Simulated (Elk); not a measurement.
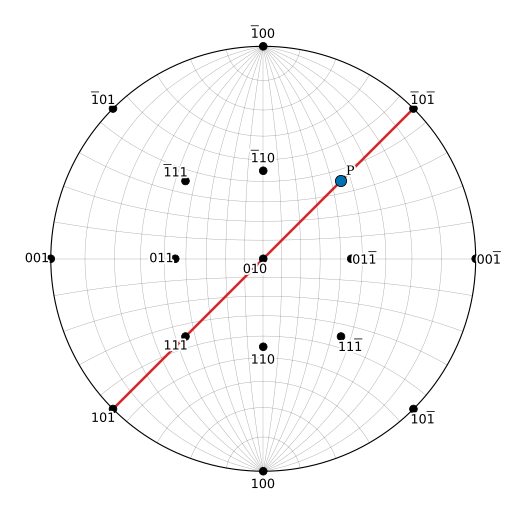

For CeMg, the input geometry of an electronic-structure calculation (not necessarily at equilibrium): stereographic projection of plane normals (upper hemisphere) centred on (0 1 0). The drawing is computed from the coordinates (standard cell, symmetry found to 0.002 Å).

a = 3.839 Å, b = 3.839 Å, c = 3.839 Å, α = 90.00°, β = 90.00°, γ = 90.00°.

**Index the pole marked P.**

P is (−1 1 −1), 54.7° from the centre.

**Which zone does the coloured great circle trace?**

The zone [1 0 −1]: its poles satisfy h − l = 0.

**What is the angle between the normals of (1 0 0) and (−1 1 −1), and what are their d_hkl = 1/|g|?**

125.3°; d = 3.839 Å and 2.216 Å.

Cost: the run behind this (2 atoms in its input) needed 61 s of wall time on one thread (processor not recorded).
